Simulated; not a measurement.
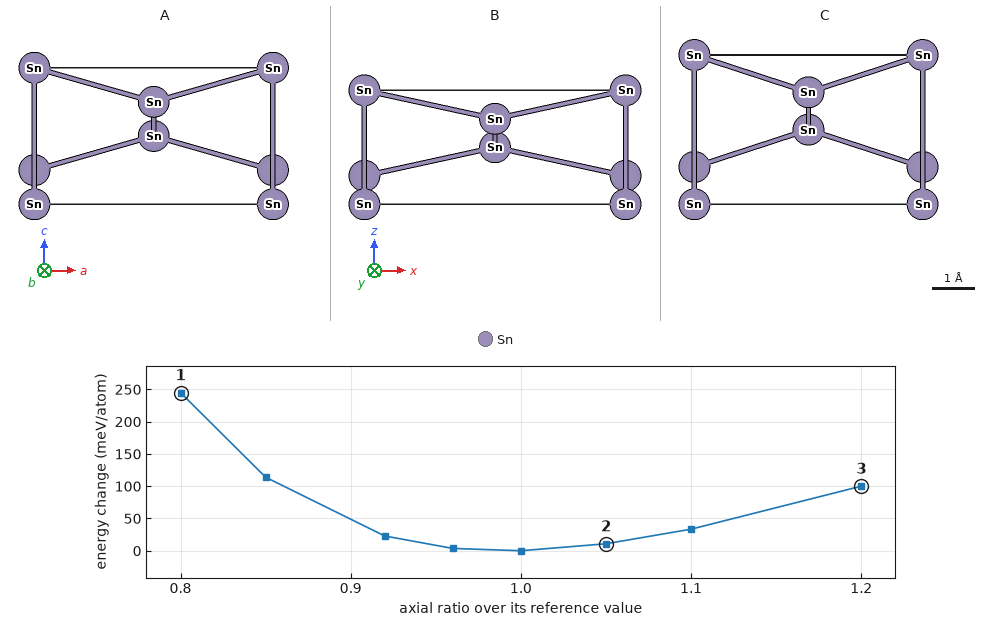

Energy scan for a crystal of Sn (I4_1/amd), in which the ratio of the cell's length along z to its lengths across, counted as 1 for the reference, is changed at fixed volume (a c/a path), with the atoms kept at their fractional coordinates. x, y and z are the Cartesian axes of the input. The frames are shuffled; the numbered points of the plot belong to them. Style: ball-and-stick. Shown: the conventional cell (2 times the calculation's cell), along the b axis. Lengths and directions refer to the drawn axes.

Computed with DFT PBEsol, scalar-relativistic, plane waves, PAW. (plane-wave cutoff 420 eV; k-point mesh 24 × 24 × 24; occupations gaussian; smearing width 0.15 eV; no spin polarisation). Energies (free energies at the smearing named) are counted from the relaxed crystal.

Question: Match the frames to the points.

Answer: Point 1 is frame B (the relative ratio 0.80, 245.0 meV/atom); 2 is frame A (the relative ratio 1.05, 10.8 meV/atom); 3 is frame C (the relative ratio 1.20, 100.0 meV/atom). Of the computed points the lowest is at the relative ratio 1.00, 0.0 meV/atom. The end points stand at 245.0 meV/atom (0.80) and 100.0 meV/atom (1.20). The distortion keeps the space group I4_1/amd. At the relative ratio 0.80 the cell of the drawing goes a 5.820 → 6.269 Å, b 5.820 → 6.269 Å, c 3.174 → 2.735 Å.

Time and hardware: 8 of the runs behind this (PBEsol single point; inputs of 2 atoms) needed 46 to 91 s of wall time each (median 67 s), on one thread of Intel Xeon at 2.7 GHz. Launch command: `dft run input.yaml --threads 1 --pin off --max-ram 2560MiB --backend cpu --events-out ev --progress --plain --runs-dir out`. The hosts were shared with other jobs. The program was a development build.
